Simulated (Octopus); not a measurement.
# HfS (P-6m2) in Octopus: further runs

Runs on HfS. Level: PBE. Tasks: single point.

All numbers are computed with Octopus 16.4; they aren't measurements. Logs are shortened: lines on timing, memory, paths and dates and some standing lists are left out, and cuts for length are marked.

## Step 1: Starting point

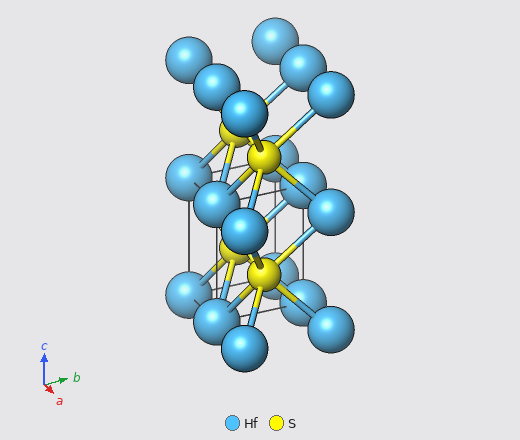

The structure, seen slightly off an axis (hafnium blue, sulfur yellow).

The cell comes from a database or a generator and needn't be the stable form of this composition.

## Step 2: Single point, PBE, 17.02 Å³/atom

The input, inp:

```
CalculationMode = gs
UnitsOutput = eV_Angstrom
PeriodicDimensions = 3
ExperimentalFeatures = yes
PseudopotentialSet = pseudodojo_pbe
%LatticeParameters
 1*angstrom | 1*angstrom | 1*angstrom
%
%LatticeVectors
 3.3851959966 | 0 | 0
 -1.6925979983 | 2.9316657298 | 0
 0 | 0 | 3.42923596
%
%ReducedCoordinates
 "Hf" | 0 | 0 | 0
 "S" | 0.6666666667 | 0.3333333333 | 0.5
%
%Spacing
 0.12537763*angstrom | 0.12537763*angstrom | 0.12700874*angstrom
%
DerivativesOrder = 8
%KPointsGrid
 9 | 9 | 8
%
KPointsUseSymmetries = yes
XCFunctional = gga_x_pbe + gga_c_pbe
SmearingFunction = fermi_dirac
Smearing = 0.05*eV
ExtraStates = 8
Eigensolver = chebyshev_filter
ConvRelDens = 1e-6
MaximumIter = 120
```

Potentials or basis: pseudodojo_pbe (PseudoDojo 0.5, PBE).

Launch:

```
OMP_NUM_THREADS=1 octopus > out.log
```

out.log:

```text
Running octopus

[... 13 lines left out ...]

Input: [AllElectronType = no]
Input: [PseudopotentialSet = pseudodojo_pbe]
Reading Coordinates from ReducedCoordinates block

****************************** Species *******************************
  Species 'Hf'
    type             : pseudopotential
    file             : 'Hf.upf'
    file format      : UPF2
    valence charge   : 12.0
    atomic number    :  72
    form on file     : kleinman-bylander
    lmax             : 3
    llocal           : -1
    projectors per l : 2
    total projectors : 8
    application form : kleinman-bylander
    orbitals         : 10
    bound orbitals   : 10

  Species 'S'
    type             : pseudopotential
    file             : 'S.upf'
    file format      : UPF2
    valence charge   : 6.0
    atomic number    :  16
    form on file     : kleinman-bylander
    lmax             : 2
    llocal           : -1
    projectors per l : 2
    total projectors : 6
    application form : kleinman-bylander
    orbitals         :  4
    bound orbitals   :  4

**********************************************************************

***************************** Symmetries *****************************
Space group No.  187
International: P-6m2
Schoenflies: D3h^1
Info: The system has    12 symmorphic symmetries that can be used.
  Index                Rotation matrix                      Fractional translations
    1 :     1   0   0     0   1   0     0   0   1      0.000000    0.000000    0.000000
    2 :    -1  -1   0     1   0   0     0   0  -1      0.000000    0.000000    0.000000
    3 :     0   1   0    -1  -1   0     0   0   1      0.000000    0.000000    0.000000
    4 :     1   0   0     0   1   0     0   0  -1      0.000000    0.000000    0.000000
    5 :    -1  -1   0     1   0   0     0   0   1      0.000000    0.000000    0.000000
    6 :     0   1   0    -1  -1   0     0   0  -1      0.000000    0.000000    0.000000
    7 :     0  -1   0    -1   0   0     0   0  -1      0.000000    0.000000    0.000000
    8 :     1   1   0     0  -1   0     0   0   1      0.000000    0.000000    0.000000
    9 :    -1   0   0     1   1   0     0   0  -1      0.000000    0.000000    0.000000
[... 264 lines left out ...]
      1       4      -51.859400    2.000000   ( 1.0E-05)
      1      11      -51.859072    2.000000   ( 1.2E-05)
      1      19      -51.858250    2.000000   ( 5.4E-05)
[... 23 lines left out ...]
     17      14       24.920147    0.000000   ( 2.3E-01)
     17      33       24.947745    0.000000   ( 1.7E-01)
     17      45       25.002955    0.000000   ( 2.2E-01)
     17      16       25.151494    0.000000   ( 2.1E-01)
     17      29       25.280922    0.000000   ( 2.1E-01)
     17      32       25.400514    0.000000   ( 1.9E-01)
     17      46       25.552269    0.000000   ( 1.8E-01)
     17      17       25.763171    0.000000   ( 2.3E-01)

Density of states:

----------------------------%-----------------------------------------
----------------------------%-----------------------------------------
----------------------------%-----------------------------------------
----------------------------%-----------------------------------------
----------------------------%-----------------------------------------
----------------------------%-----------------------------------------
----------------------------%-----------------------------%-----------
%---------------------------%---------------------%%--%--%%%%---------
%---------------------------%-------------%-----%%%%--%-%%%%%-%--%----
%---------------------------%------------%%-----%%%%-%%-%%%%%%%%%%%%%-
                                                       ^

Fermi energy =    10.195406 eV

**********************************************************************

*********************** SCF CYCLE ITER #    2 ************************
 etot  = -1.83361805E+03 abs_ev   =  2.15E+00 rel_ev   =  1.09E-02
 ediff =        1.08E-01 abs_dens =  1.54E-01 rel_dens =  8.56E-03
Matrix vector products: 1500
Converged eigenvectors: 0
[... 127 lines left out ...]
*********************** SCF CYCLE ITER #   13 ************************
 etot  = -1.83749740E+03 abs_ev   =  1.06E-04 rel_ev   =  5.27E-07
 ediff =        5.01E-06 abs_dens =  2.17E-06 rel_dens =  1.21E-07
Matrix vector products: 1500
Converged eigenvectors: 0

#  State  KPoint  Eigenvalue [eV]  Occupation    Error
      1       1      -52.680137    2.000000   ( 2.2E-07)
      1       3      -52.678963    2.000000   ( 1.1E-07)
      1       2      -52.678092    2.000000   ( 2.2E-07)
      1       5      -52.676925    2.000000   ( 2.2E-07)
      1       8      -52.676128    2.000000   ( 1.3E-07)
      1       4      -52.674479    2.000000   ( 2.2E-07)
      1      11      -52.674106    2.000000   ( 2.2E-07)
      1       6      -52.673323    2.000000   ( 2.2E-07)
[... 23 lines left out ...]
     17      34       21.553449    0.000000   ( 3.4E-02)
     17      32       21.749813    0.000000   ( 1.9E-02)
     17      40       22.024921    0.000000   ( 5.8E-02)
     17      35       22.325575    0.000000   ( 3.6E-02)
     17      19       22.596860    0.000000   ( 5.0E-02)
     17      42       22.874003    0.000000   ( 6.5E-02)
     17      38       23.242588    0.000000   ( 5.9E-02)
     17      33       23.755998    0.000000   ( 2.5E-02)

Density of states:

----------------------------%-----------------------------------------
----------------------------%-----------------------------------------
----------------------------%-----------------------------------------
----------------------------%-----------------------------------------
----------------------------%-----------------------------------------
----------------------------%-----------------------------------------
----------------------------%-------------------------------%---------
%---------------------------%--------------%------%-%-----%%%%----%---
%---------------------------%--------------%------%%%%-%--%%%%%%%%%---
%---------------------------%--------------%------%%%%-%%%%%%%%%%%%%--
                                                         ^

Fermi energy =     9.982681 eV

**********************************************************************

Info: SCF converged in   13 iterations

** Warning:
**   Some of the states are not fully converged!

Info: Number of matrix-vector products:      19500
Info: Finished writing information to 'restart/gs'.

Octopus emitted 17 warnings.
```

static/info:

```text
**

********************** Brillouin zone sampling ***********************
Dimensions of the k-point grid      =  9  9  8
Total number of k-points            = 648
[... 1192 lines left out ...]
      rel_energy =  7.42194482E-08 ( 0.00000000E+00)
      abs_dens =  2.17206730E-06 ( 0.00000000E+00)
      rel_dens =  1.20670405E-07 ( 1.00000000E-06)
      abs_evsum =  1.05970375E-04 ( 0.00000000E+00) [eV]
      rel_evsum =  5.27113193E-07 ( 0.00000000E+00)

Forces on the ions [eV/A]
 Ion                        x              y              z
   1        Hf   0.00000000E+00  -8.50706675E-23   0.00000000E+00
   2         S   0.00000000E+00   8.50706675E-23   0.00000000E+00
 ----------------------------------------------------------
 Max abs force   0.00000000E+00   8.50706675E-23   0.00000000E+00
   Total force   0.00000000E+00   0.00000000E+00   0.00000000E+00
```

Run time: 8 min. Hardware: 1 thread of Arm Neoverse V1, shared host; peak memory 1.1 GiB.

What came out:

| Item | Value |
| --- | --- |
| Free energy | -1837.4985 eV |
| Band gap on the k mesh | none (metal or under the smearing width) |

## Step 3: Single point, PBE, 17.02 Å³/atom

Edit inp of step 2 so:

```diff
@@ -4,3 +4,3 @@
 ExperimentalFeatures = yes
-PseudopotentialSet = pseudodojo_pbe
+PseudopotentialSet = sg15
 %LatticeParameters
@@ -29,4 +29,5 @@
 ExtraStates = 8
-Eigensolver = chebyshev_filter
+Eigensolver = rmmdiis
 ConvRelDens = 1e-6
 MaximumIter = 120
+SCFCalculateStress = yes
```

Potentials or basis: sg15 (PBE).

Launch:

```
OMP_NUM_THREADS=1 octopus > out.log
```

Wall time 29 min (1 thread of Arm Neoverse V1, shared host); peak memory 1.4 GiB.

Results (log left out):

```yaml
Free_energy: -6368.9382 eV
Pressure: 2.8 GPa
Band_gap_on_the_k_mesh: none (metal or under the smearing width)
```

## Step 4: Single point, PBE, 17.02 Å³/atom

Edit inp of step 3 so:

```diff
@@ -4,3 +4,3 @@
 ExperimentalFeatures = yes
-PseudopotentialSet = sg15
+PseudopotentialSet = pseudodojo_pbesol
 %LatticeParameters
@@ -29,5 +29,4 @@
 ExtraStates = 8
-Eigensolver = rmmdiis
+Eigensolver = chebyshev_filter
 ConvRelDens = 1e-6
 MaximumIter = 120
-SCFCalculateStress = yes
```

Potentials or basis: pseudodojo_pbesol (PseudoDojo 0.4, PBEsol).

Launch:

```
OMP_NUM_THREADS=1 octopus > out.log
```

It took 6.3 min on 1 thread of Arm Neoverse V1, shared host; peak memory 1.1 GiB.

The run converged. Its results:

```
Free energy            : -1841.2836 eV
Band gap on the k mesh : none (metal or under the smearing width)
```

Caveat: the potentials were made for another functional, which shifts forces and pressure.

## Step 5: Single point, PBE, 17.02 Å³/atom

Edit inp of step 4 so:

```diff
@@ -4,3 +4,3 @@
 ExperimentalFeatures = yes
-PseudopotentialSet = pseudodojo_pbesol
+PseudopotentialSet = pseudodojo_lda
 %LatticeParameters
```

Potentials or basis: pseudodojo_lda (PseudoDojo 0.4, LDA).

Launch:

```
OMP_NUM_THREADS=1 octopus > out.log
```

Run time: 6.3 min. Hardware: 1 thread of Arm Neoverse V1, shared host; peak memory 1.1 GiB.

Results (log left out):

```yaml
Free_energy: -1845.0853 eV
Band_gap_on_the_k_mesh: none (metal or under the smearing width)
```

Caveat: the potentials were made for another functional, which shifts forces and pressure.
